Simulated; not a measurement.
## What a change does: single-point calculation on TiAl

System: TiAl (2 atoms in the cell).
Method of run 1: DFT PBE, scalar-relativistic, plane waves, PAW, no spin polarisation.

The structure derives from an entry of the Crystallography Open Database. Text and figures count atoms from 1; the logs count them from 0 in places.

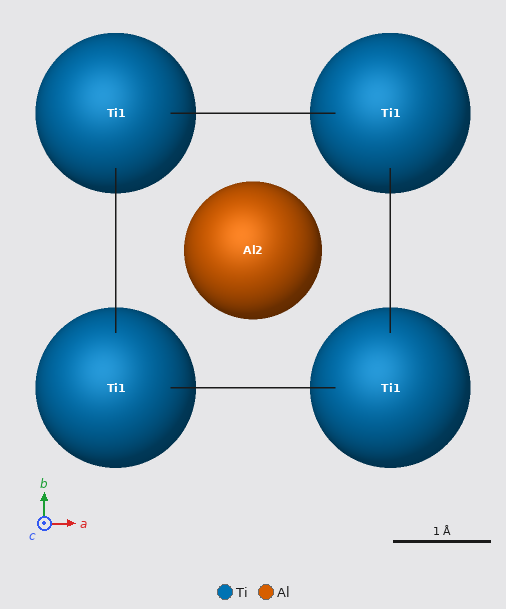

Fig. 1: The input geometry (spheres-only view of the cell of the calculation, along the c axis; atoms are numbered from 1 in the order of the input). An atom can appear more than once, as a periodic image.

## Input, run 1
```yaml
crystal:
  lattice:
    - [2.8373, 0.0, 0.0]
    - [0.0, 2.8373, 0.0]
    - [0.0, 0.0, 4.0591]
  atoms:
    - { symbol: Ti, position: [0.0, 0.0, -0.1478160183] }
    - { symbol: Al, position: [0.5, 0.5, 0.5] }
basis:
  ecutwfc: 420
kpoints:
  mp_grid: { grid: [16, 16, 12] }
hamiltonian:
  xc: pbe
scf:
  occupations: { method: gaussian, width: 0.15 }
output:
  forces: true
  stress: true
  eigenvalues: true
```

Launched with:
```bash
dft run input.yaml --threads 1 --pin off --max-ram 2560MiB --backend cpu --events-out ev --progress --plain --runs-dir out
```

Hardware: 1 thread of Intel Xeon (Granite Rapids), 192 GiB of memory available, shared host.

## Output, shortened to warnings, some set-up lines, iterations and results (run 1)
```
Basis set: ecut = 420 eV, 657 PW (Γ), exchange–correlation on 40×40×60 points (8 copies of the dense FFT grid, shifted against one another)
Symmetry: 8 space group operations
k-points: 315 of 3072 (time reversal used)
Initial density: superposition of atomic densities (neutral atoms: chi_scale 0, normalization atom), corrected by the library's trained network
[...]
SCF iter   1: F=—  HF=-3036.838566 eV  |F-HF|=—  |Δ(HF+E_count)|=         —  Δρ=6.60e-3  dr2=7.66e-3  ethr=1.77e-3  ⟨swp⟩=5.0  Hψ=19386  notcnv=0
SCF iter   2: F=—  HF=-3036.837744 eV  |F-HF|=—  |Δ(HF+E_count)|=   8.23e-4  Δρ=3.67e-3  dr2=2.79e-3  ethr=5.11e-5  ⟨swp⟩=1.0  Hψ=6300  notcnv=0
SCF iter   3: F=—  HF=-3036.837707 eV  |F-HF|=—  |Δ(HF+E_count)|=   3.71e-5  Δρ=3.66e-4  dr2=4.08e-5  ethr=1.86e-5  ⟨swp⟩=2.0  Hψ=4836  notcnv=0
SCF iter   4: F=—  HF=-3036.837730 eV  |F-HF|=—  |Δ(HF+E_count)|=   2.36e-5  Δρ=9.75e-5  dr2=5.84e-6  ethr=2.72e-7  ⟨swp⟩=2.5  Hψ=5479  notcnv=0
SCF iter   5: F=-3036.837728 eV  HF=-3036.837728 eV  |F-HF|=2.55e-8  |Δ(HF+E_count)|=   1.86e-6  Δρ=1.59e-5  dr2=8.90e-8  ethr=3.89e-8  ⟨swp⟩=2.0  Hψ=4838  notcnv=0
SCF iter   6: F=-3036.837728 eV  HF=-3036.837728 eV  |F-HF|=7.04e-9  |Δ(HF+E_count)|=   6.30e-9  Δρ=4.99e-6  dr2=1.28e-8  ethr=5.93e-10  ⟨swp⟩=2.3  Hψ=12578  notcnv=0
SCF 1 converged in 6 iterations: F = -3036.837728 eV  dr2 = 1.28e-8
SCF converged after 6 iterations
Free energy (F): -3036.837728 eV
Harris-Foulkes:  -3036.837728 eV  (|F-HF|=7.04e-9)
Internal energy: -3036.817439 eV  (E = F + TS)
E sigma→0 (E₀):  -3036.827584 eV
Entropy (-TS):   -0.020289 eV (-10.144 meV/atom)
Fermi energy:    10.907328 eV
--- Per-component energies (eV) ---
  E_band       = -166.447522
  E_kinetic    = 300.664474
  E_local      = -1127.348377  (includes V_loc(G=0)·N_el)
  E_nonlocal   = 20.616273
  E_hartree    = 484.639794
  E_xc         = -138.761187
  E_vxc        = -152.926335  (∫ρ·V_xc dr)
  E_paw        = -1516.580843  (= ΣΔE_a)
  E_vpaw       = -176.731601  (= ΣTr[D̂ρ^β])
  E_aug_tail   = 0.000120  (compensation charges beyond the density's cutoff)
  E_ewald      = -1060.047693
  E_smearing   = -0.020289  (= −TS)
  E_closure    = 0.000000  (closes the sum)
  Σ components = -3036.837728   (vs F -3036.837728, Δ=0.00e0)
--- Forces (eV/Å), atoms counted from 1 ---
  atom   1  Ti     0.00000000     0.00000000     4.12710831
  atom   2  Al     0.00000000     0.00000000    -4.12717899
  max |Σ_I F_I| component: 7.07e-5 eV/Å
--- Stress (GPa, compression-positive) ---
       16.617004       0.000000      -0.000000
        0.000000      16.617004       0.000000
       -0.000000       0.000000      12.069813
  P = ⅓ Tr σ = 15.1013 GPa (151.013 kbar)
```

The input of run 2 differs as follows (lines with − go, lines with + come):
```diff
-    - { symbol: Ti, position: [0.0, 0.0, -0.1478160183] }
+    - { symbol: Ti, position: [-0.1495309163, -0.1495309163, -0.0739080092] }
```

Predict how the results change.

With the same functional and potentials, run 2 lies 78.3 meV per atom higher. The pressure goes from 15.10 to 13.04 GPa. The largest force goes from 4.127 to 4.942 eV/Å. The number of SCF iterations is the same. The irreducible k-points go from 315 to 826. On the same kind of shared host run 2 took about 2.4 times as long.

## Output, shortened to warnings, some set-up lines, iterations and results (run 2)
```
Basis set: ecut = 420 eV, 657 PW (Γ), exchange–correlation on 40×40×60 points (8 copies of the dense FFT grid, shifted against one another)
Symmetry: 2 space group operations
k-points: 826 of 3072 (time reversal used)
Initial density: superposition of atomic densities (neutral atoms: chi_scale 0, normalization atom), corrected by the library's trained network
[...]
SCF iter   1: F=—  HF=-3036.681796 eV  |F-HF|=—  |Δ(HF+E_count)|=         —  Δρ=4.07e-3  dr2=5.44e-3  ethr=1.77e-3  ⟨swp⟩=5.0  Hψ=51024  notcnv=0
SCF iter   2: F=—  HF=-3036.681390 eV  |F-HF|=—  |Δ(HF+E_count)|=   4.06e-4  Δρ=2.43e-3  dr2=2.20e-3  ethr=3.63e-5  ⟨swp⟩=1.0  Hψ=16520  notcnv=0
SCF iter   3: F=—  HF=-3036.681118 eV  |F-HF|=—  |Δ(HF+E_count)|=   2.71e-4  Δρ=3.92e-4  dr2=8.77e-5  ethr=1.47e-5  ⟨swp⟩=2.0  Hψ=12559  notcnv=0
SCF iter   4: F=—  HF=-3036.681122 eV  |F-HF|=—  |Δ(HF+E_count)|=   3.20e-6  Δρ=1.02e-4  dr2=5.52e-6  ethr=5.85e-7  ⟨swp⟩=2.2  Hψ=14165  notcnv=0
SCF iter   5: F=—  HF=-3036.681121 eV  |F-HF|=—  |Δ(HF+E_count)|=   9.24e-7  Δρ=2.57e-5  dr2=1.61e-7  ethr=3.68e-8  ⟨swp⟩=2.2  Hψ=12818  notcnv=0
SCF iter   6: F=-3036.681121 eV  HF=-3036.681121 eV  |F-HF|=8.41e-9  |Δ(HF+E_count)|=   2.59e-8  Δρ=5.67e-6  dr2=1.55e-8  ethr=6.67e-10  ⟨swp⟩=4.1  Hψ=28368  notcnv=0
SCF 1 converged in 6 iterations: F = -3036.681121 eV  dr2 = 1.55e-8
SCF converged after 6 iterations
Free energy (F): -3036.681121 eV
Harris-Foulkes:  -3036.681121 eV  (|F-HF|=8.41e-9)
Internal energy: -3036.658035 eV  (E = F + TS)
E sigma→0 (E₀):  -3036.669578 eV
Entropy (-TS):   -0.023086 eV (-11.543 meV/atom)
Fermi energy:    10.727955 eV
--- Per-component energies (eV) ---
  E_band       = -166.149017
  E_kinetic    = 299.289058
  E_local      = -1104.496781  (includes V_loc(G=0)·N_el)
  E_nonlocal   = 20.806120
  E_hartree    = 473.541174
  E_xc         = -138.246503
  E_vxc        = -152.242159  (∫ρ·V_xc dr)
  E_paw        = -1516.488218  (= ΣΔE_a)
  E_vpaw       = -176.587233  (= ΣTr[D̂ρ^β])
  E_aug_tail   = 0.000120  (compensation charges beyond the density's cutoff)
  E_ewald      = -1071.063004
  E_smearing   = -0.023086  (= −TS)
  E_closure    = 0.000000  (closes the sum)
  Σ components = -3036.681121   (vs F -3036.681121, Δ=0.00e0)
--- Forces (eV/Å), atoms counted from 1 ---
  atom   1  Ti     2.58164590     2.58164590     3.33121597
  atom   2  Al    -2.58163379    -2.58163379    -3.33129395
  max |Σ_I F_I| component: 7.80e-5 eV/Å
--- Stress (GPa, compression-positive) ---
        6.974718       6.862516      12.221412
        6.862516       6.974718      12.221412
       12.221406      12.221406      25.180473
  P = ⅓ Tr σ = 13.0433 GPa (130.433 kbar)
```

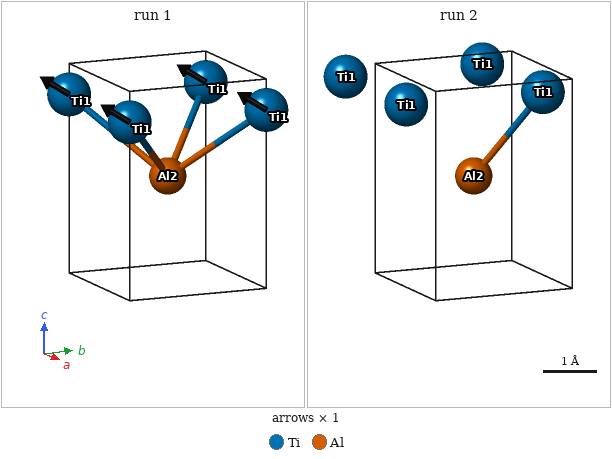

Fig. 2: The two input geometries at one scale (ball-and-stick view of the cell of the calculation, seen slightly off an axis). The black arrows on the first give the shifts of the atoms relative to the cell, at true length. The largest move is that of Ti1, 0.67 Å. Al stays in place. The cell stays as it was. Among the contacts that change: Ti1–Al2 2.463 → 3.128 Å.

## The two runs side by side

| quantity | run 1 | run 2 |
| --- | --- | --- |
| outcome | converged | converged |
| free energy per atom (eV) | −1518.4189 | −1518.3406 |
| energy per atom, smearing taken to zero (eV) | −1518.4138 | −1518.3348 |
| gap on the mesh (eV) | 0.00 | 0.00 |
| pressure (GPa) | 15.10 | 13.04 |
| largest force (eV/Å) | 4.127 | 4.942 |
| SCF iterations | 6 | 6 |
| irreducible k-points | 315 | 826 |
| plane waves at Γ | 657 | 657 |
| wall time (shared host) | 4.7 s | 11 s |

For run 1: The cell is under a pressure of 15.1 GPa at this level, so it is not at its volume of zero pressure.
